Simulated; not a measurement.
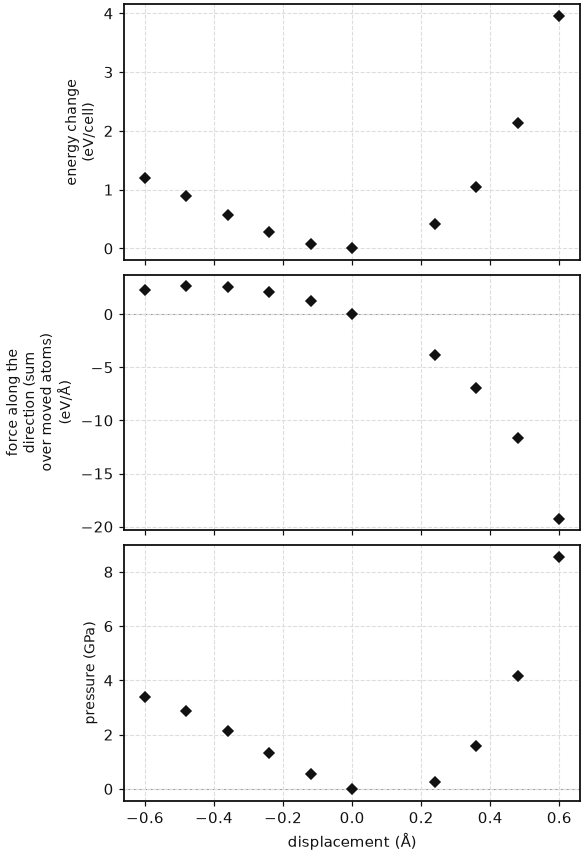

The picture above shows the energy change, force along the direction (sum over moved atoms) and pressure against displacement for MgO₂, space group R-3m (No. 166).

Starting cell:
```yaml
crystal:
  lattice:
    - [-3.16765, -1.82884, 3.45737]
    - [3.16765, -1.82884, 3.45737]
    - [0.00000, 3.65768, 3.45737]
  atoms:
    - { symbol: Mg, position: [0.00000, 0.00000, 0.00000] }
    - { symbol: Mg, position: [0.50000, 0.50000, 0.00000] }
    - { symbol: Mg, position: [0.50000, 0.00000, 0.50000] }
    - { symbol: Mg, position: [0.00000, 0.50000, 0.50000] }
    - { symbol: O, position: [0.42914, 0.42914, 0.42914] }
    - { symbol: O, position: [0.92914, 0.92914, 0.42914] }
    - { symbol: O, position: [0.92914, 0.42914, 0.92914] }
    - { symbol: O, position: [0.42914, 0.92914, 0.92914] }
    - { symbol: O, position: [0.57086, 0.57086, 0.57086] }
    - { symbol: O, position: [0.07086, 0.07086, 0.57086] }
    - { symbol: O, position: [0.07086, 0.57086, 0.07086] }
    - { symbol: O, position: [0.57086, 0.07086, 0.07086] }
```

Computed with an electronic-structure code: one atom of a crystal moved along a line, all else fixed, by plane-wave density functional theory with PAW datasets, free energies less that of the undisturbed cell, pressure positive in compression; scalar-relativistic. Level: PBEsol, no spin polarisation.

```
       setting                                          value
   wave cutoff                                         420 eV
        k mesh                                          6×6×6
   occupations                                       Gaussian
smearing width                                        0.05 eV
       k shift                         (0, 0, 0) (mesh steps)
         start                                        relaxed
    moved atom                                              5
     direction  (0, -0.8787, -0.4774) (Cartesian unit vector)
```

> Is the given structure stable along this path?

Yes: the energy rises on both sides of the starting structure, which is therefore a minimum along this path.

> What does the force along the direction (sum over moved atoms) do across the range?

It goes from 2.3 eV/Å at displacement −0.60 Å to −19.3 eV/Å at 0.60 Å, not monotonically, with a high of 2.6 eV/Å at −0.48 Å, and changes sign near 0.00 Å.

> How does the pressure vary with displacement?

It goes from 3.380 GPa at displacement −0.60 Å to 8.558 GPa at 0.60 Å, not monotonically, with a low of −0.015 GPa at 0.00 Å.

> What does the calculation give for the harmonic force constant k (E = k x²/2 near the start)?

12 eV/Å².

Timing: 10 of the runs behind this (PBEsol single point; inputs of 12 atoms) took 6.3 to 29 s of wall time each (median 24 s), on one thread of Intel Xeon Platinum 8488C (Sapphire Rapids). Launch command: `dft run input.yaml --threads 1 --pin off --max-ram 2560MiB --backend cpu --events-out ev --progress --plain --runs-dir out`. The hosts were shared, and the program was a development build.
